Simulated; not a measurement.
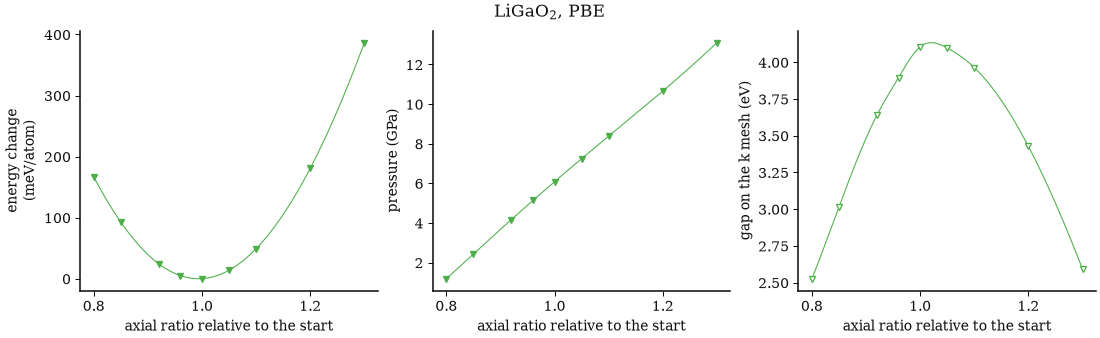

The plot gives the computed energy change, pressure and gap on the k mesh against relative axial ratio for LiGaO₂, space group R-3m (No. 166).

Structure:
```yaml
crystal:
  lattice:
    - [1.45565, 0.84042, 4.82200]
    - [-1.45565, 0.84042, 4.82200]
    - [0.00000, -1.68084, 4.82200]
  atoms:
    - { symbol: Li, position: [0.00000, 0.00000, 0.00000] }
    - { symbol: Ga, position: [0.50000, 0.50000, 0.50000] }
    - { symbol: O, position: [0.24170, 0.24170, 0.24170] }
    - { symbol: O, position: [0.75830, 0.75830, 0.75830] }
```

Computed with an electronic-structure code: deformation of a crystal at fixed volume, lengths along the axis scaled against those across it, fractional coordinates fixed, by plane-wave density functional theory with PAW datasets, free energies less that of the undisturbed cell, pressure positive in compression; scalar-relativistic. Level: PBE, no spin polarisation.

```json
{"setting": "wave cutoff", "value": "420 eV"}
{"setting": "k mesh", "value": "12×12×12"}
{"setting": "occupations", "value": "Gaussian"}
{"setting": "smearing width", "value": "0.05 eV"}
{"setting": "k shift", "value": "(0, 0, 0) (mesh steps)"}
{"setting": "start", "value": "as given"}
{"setting": "path", "value": "axial"}
{"setting": "axis direction", "value": "(0, 0, 1) (Cartesian unit vector)"}
```

Where is the energy change lowest, and are there other minima?

The lowest computed point is at relative axial ratio 1.00 (0 meV/atom), in a single well.

What does the pressure do across the range?

It rises from 1.2 GPa at relative axial ratio 0.80 to 13.1 GPa at 1.30.

Note: reference crystal is not relaxed; the atomic fractions, and in a volume scan the shape, are frozen while scaling, which makes layered, chain and framework solids too stiff.

Timing: 8 of the runs behind this (PBE single point; inputs of 4 atoms) needed 5.9 to 6.4 s of wall time each (median 6 s), on one thread (processor not recorded). The program was a development build.
